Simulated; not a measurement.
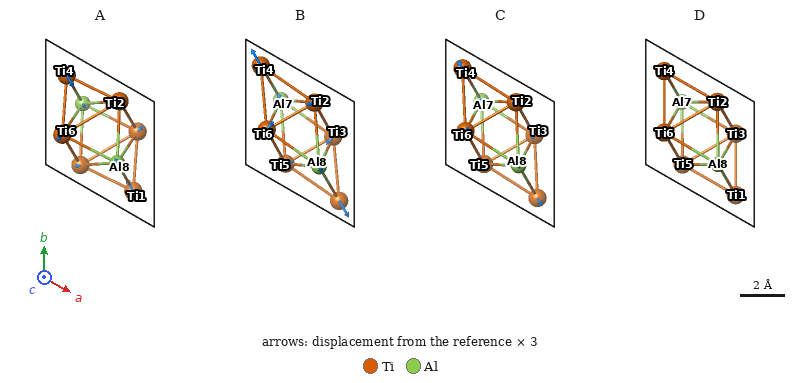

A crystal of Ti₃Al (P6_3/mmc): a normal mode at the zone centre (one arbitrary combination within a set of 2 degenerate modes) is frozen in with the cell fixed, the amplitude being the largest displacement of an atom. Style: ball-and-stick. Shown: the cell of the calculation, along the c axis. Blue arrows: displacements from the reference.

The calculation used an electronic-structure code, DFT PBEsol, scalar-relativistic, plane waves, PAW. Set-up: plane-wave cutoff 420 eV; k-point mesh 12 × 12 × 10; occupations gaussian; smearing width 0.15 eV; no spin polarisation. Energies (free energies at the smearing named) are counted from the relaxed crystal.

Rank the frames from lowest to highest energy.

Lowest first: D (the amplitude 0.00 Å, 0 meV/cell), C (the amplitude −0.15 Å, 137 meV/cell), A (the amplitude 0.225 Å, 312 meV/cell), B (the amplitude −0.30 Å, 516 meV/cell). Over the whole scan: the harmonic wavenumber of the mode is 146 cm⁻¹, a stable vibration. Of the computed points the lowest is at the amplitude 0.00 Å, 0 meV/cell. At the highest point the shortest interatomic distance is 2.50 Å, against 2.79 Å in the reference.

Wall time of the runs, where recorded: PBEsol single point (5 runs, 8 atoms), 6.1 s to 3.4 min each; PBEsol phonon run, 15 min. They ran on 2 threads of AMD EPYC 9R45 (Zen 5) or Intel Xeon at 2.5 GHz (Skylake/Cascade Lake). Each time covers all that its run computed. The hosts were shared, and the program was a development build.
